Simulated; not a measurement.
Read the following structure.

```
Ti O
1.0
     4.65445    0.00000    0.00000
     0.00000    4.65445    0.00000
     0.00000    0.00000    2.99794
Ti O
2 4
Direct
  0.00000 0.00000 0.00000
  0.50000 0.50000 0.50000
  0.30600 0.30600 0.00000
  0.19400 0.80600 0.50000
  0.69400 0.69400 0.00000
  0.80600 0.19400 0.50000
```

Question: What does this file describe?

Answer: Chemical formula TiO2. Its lattice is primitive tetragonal, its space group P4_2/mnm (No. 136). Prototype: rutile. The cell comprises 2 formula units: 2 Ti, 4 O. The coordination shell of Ti holds six O in a distorted octahedral arrangement at 1.97 to 2.01 Å. O is coordinated by three Ti at 1.97 to 2.01 Å. Some metal-metal contacts may not be counted. The bonds build a three-dimensional framework.

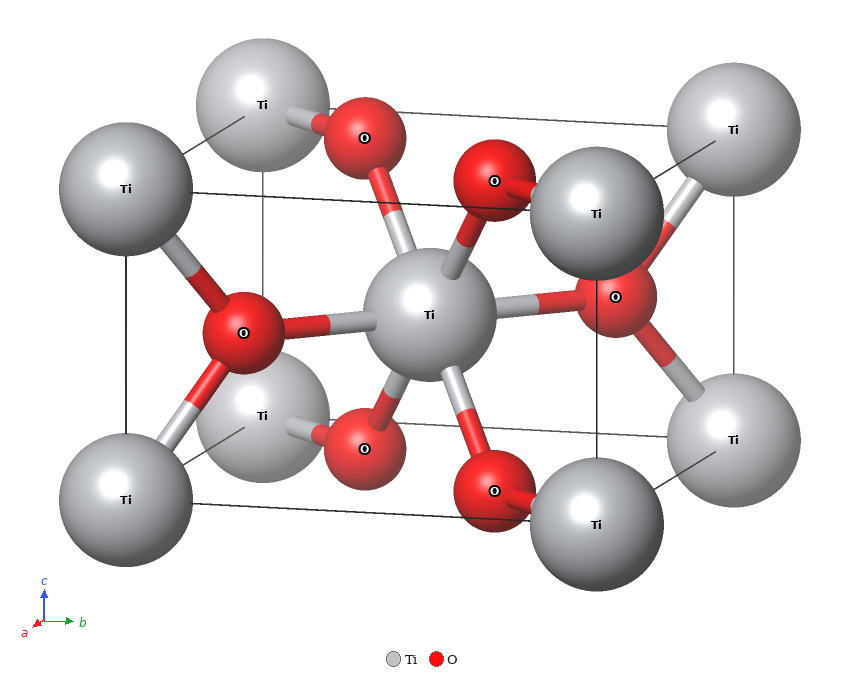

A ball-and-stick rendering, viewed slightly off an axis. Thin lines show the conventional unit cell, with boundary atoms drawn in all their periodic places.

Origin of the cell: a structure as deposited in the Crystallography Open Database. The cell was then strained or its atoms displaced on purpose. It was run through an electronic-structure code as a DFT input.

At this level of theory the cell isn't at rest (stretched, at -16 GPa), so its distances can differ from those at equilibrium, the more so the softer the solid.

Cost: the run behind this (6 atoms in its input) took 85 s of wall time on 2 threads of Arm Neoverse V1, with a peak memory of 0.82 GiB. Launch command: `dft run input.yaml --threads 2 --pin off --max-ram 8192MiB --backend cpu --events-out ev --progress --plain --runs-dir out`. The host was shared, and the program was a development build.
